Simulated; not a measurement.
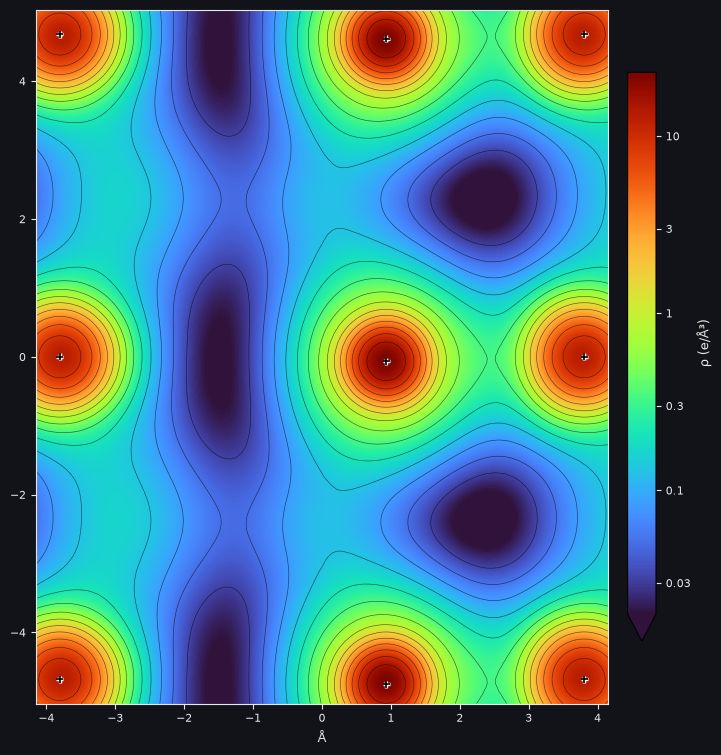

The valence pseudo-density on a plane through atoms (crosses mark nuclei in the plane).

The calculation used DFT, HSE06, plane waves, PAW.

Candidates:
A. HfO2, a = 3.43 Å, b = 3.43 Å, c = 5.33 Å, α = 90.00°, β = 90.00°, γ = 90.00°. Space group P4₂/nmc; a structure from a database of computed crystals, not necessarily the ambient phase; started from the database structure prototype, which need not be the ambient phase; changed on purpose from its base cell (epitaxial xy strain -4.0%); computed pressure about 18 GPa in this cell.
B. InSb, a = 4.86 Å, b = 8.01 Å, c = 7.61 Å, α = 90.00°, β = 90.00°, γ = 90.00°. Space group Cmc2₁; started from the wurtzite prototype, which need not be the ambient phase; changed on purpose from its base cell (uniaxial x strain +5.0%).
C. AlAs, a = 3.79 Å, b = 6.94 Å, c = 6.59 Å, α = 90.00°, β = 90.00°, γ = 90.00°. Space group Cmc2₁; a structure from a database of computed crystals, not necessarily the ambient phase; started from the database structure prototype, which need not be the ambient phase; changed on purpose from its base cell (uniaxial x strain -5.5%); computed pressure about 5 GPa in this cell.

Which system is this?

Answer. Candidate B: InSb on the (110) plane of the conventional cell, which holds In and Sb. In–Sb (2.87 Å): ρ at the midpoint is about 0.34 e/Å³.

Cost: 3 timed runs behind this (HSE06 single point; inputs of 4 to 6 atoms) took 1.7 to 5.4 min of wall time each, on 4 threads of Intel Xeon at 2.5 GHz (Skylake/Cascade Lake). Launch command: `dft run input.yaml --threads 4 --pin off --max-ram 4608MiB --backend cpu --events-out ev --progress --plain --runs-dir out`. The hosts were shared with other jobs. The program was a development build.
